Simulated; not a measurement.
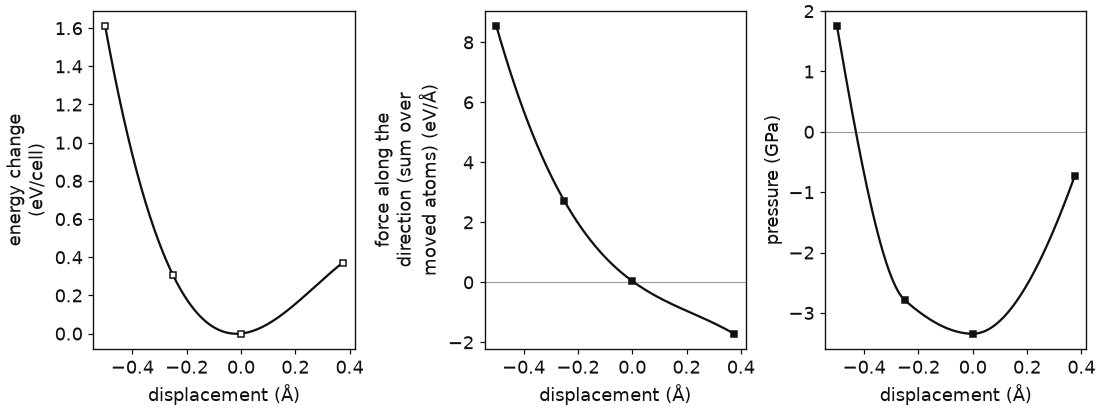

The figure shows the energy change, force along the direction (sum over moved atoms) and pressure against displacement for ZnCdSeS, space group P3m1 (No. 156).

Starting cell:
```xyz
4
Lattice="4.1075 0.0000 0.0000 -2.0538 3.5572 0.0000 0.0000 0.0000 6.8276" Properties=species:S:1:pos:R:3 pbc="T T T"
Zn    0.0000    2.3715    6.7560
Cd    0.0000    0.0000    3.5297
Se    0.0000    2.3715    2.4140
S     0.0000    0.0000    6.0900
```

How it was computed, with an electronic-structure code: all atoms of one element of a crystal moved along a line, all else fixed, by plane-wave density functional theory with PAW datasets, free energies less that of the undisturbed cell, pressure positive in compression; scalar-relativistic. Level: PBEsol, no spin polarisation.

- wave cutoff: 420 eV
- k mesh: 9×9×6
- occupations: Gaussian
- smearing width: 0.05 eV
- k shift: (0, 0, 0) (mesh steps)
- start: as given
- moved element: Se
- direction: (0, 0, 1) (Cartesian unit vector)

### Does the undistorted structure sit at the bottom of the curve?

Yes: the energy rises on both sides of the starting structure, which is therefore a minimum along this path.

### What does the force along the direction (sum over moved atoms) do across the range?

It falls from 8.5 eV/Å at displacement −0.500 Å to −1.7 eV/Å at 0.375 Å, and changes sign near 0.01 Å.

### What does the pressure do across the range?

It goes from 1.748 GPa at displacement −0.500 Å to −0.739 GPa at 0.375 Å, not monotonically, with a low of −3.346 GPa at 0.000 Å, and changes sign near −0.40 Å.

Keep in mind: odd k mesh can miss points on the zone edge; reference crystal is not relaxed.

Time and hardware: 4 of the runs behind this (PBEsol single point; inputs of 4 atoms) took 17 to 25 s of wall time each, on one thread (processor not recorded). The program was a development build.
